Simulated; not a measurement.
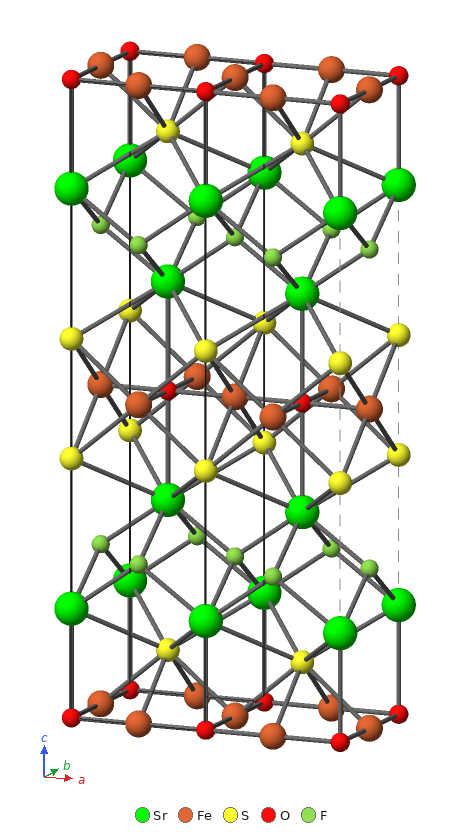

An orthographic ball-and-stick view of the structure, slightly off an axis. The drawing covers 2×1×1 cells, and the solid lines enclose one conventional unit cell.

The formula is Sr₂Fe₂S₂OF₂. The lattice is body-centred tetragonal and the space group I4/mmm (No. 139). Content of the cell: 4 Sr, 4 Fe, 4 S, 2 O, 4 F (Z = 2). The Sr atoms are each bonded to four S, four F and one O. Fe is linked to four S and two O in a distorted octahedral arrangement. The coordination shell of S holds four Sr and four Fe. Each O has four Fe and two Sr in a distorted octahedral arrangement. F bonds to four Sr in a tetrahedral arrangement. Some metal-metal contacts may not be counted. With all bonds counted the structure is a three-dimensional framework. Leaving out the bonds to Sr, what remains is Fe2S2O layers parallel to (001).

The structure was taken from a measured structure from the Crystallography Open Database. Earlier steps of the study may have refined or changed the cell and positions. The program was used for an electronic-structure calculation on it.

The run behind this (9 atoms in its input) needed 7.5 min (wall time) on 4 threads of AMD EPYC 9R14 (Zen 4), with a peak memory of 5.4 GiB. The command was `dft run input.yaml --threads 4 --pin off --max-ram 16384MiB --backend cpu --events-out ev --progress --plain --runs-dir out`. The host was shared, so the time is rough. The program was a development build.
